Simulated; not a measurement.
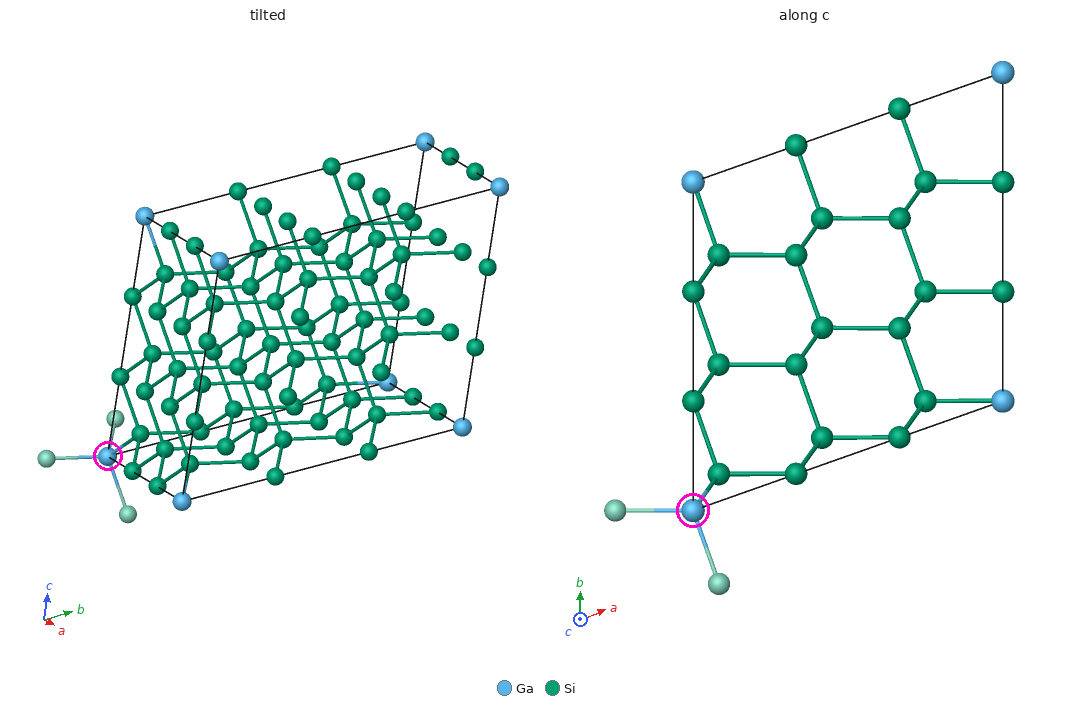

Crystal structure, ball-and-stick style, seen slightly off an axis and along the c axis. The simulation cell is outlined; an atom on or near a face, edge or corner is repeated at each equivalent position. The neighbours of the ringed atom that lie outside the box are added in fainter colours.

Cell parameters: a = 11.520 Å, b = 11.520 Å, c = 11.520 Å, α = 60.00°, β = 60.00°, γ = 60.00°.

A stick is drawn for Ga–Si up to 3.03 Å, Si–Si up to 2.58 Å (cut-off distances).

The composition is GaSi53.

### Give the crystal system and centring.

Face-centred cubic.

### Name the atom inside the ring and give its neighbours.

It is the only gallium atom in the cell, bonded to four Si in a tetrahedral arrangement at about 2.4 Å.

### How do the bonded atoms link up through the crystal?

The bonds build a three-dimensional framework.

Origin of the cell: a measured structure from the Crystallography Open Database, repeated into a supercell with a point defect put in. The atoms were relaxed in a fixed cell with DFT, PBE, plane-wave PAW, scalar-relativistic, frozen cores.

The run behind this (54 atoms in its input) needed 24 s of wall time on 4 threads of AMD EPYC 9R45 (Zen 5), with a peak memory of 3.7 GiB. Command: `dft run input.yaml --threads 4 --pin off --max-ram 8192MiB --backend cpu --events-out ev --progress --plain --runs-dir out`. The host was shared, and the program was a development build.
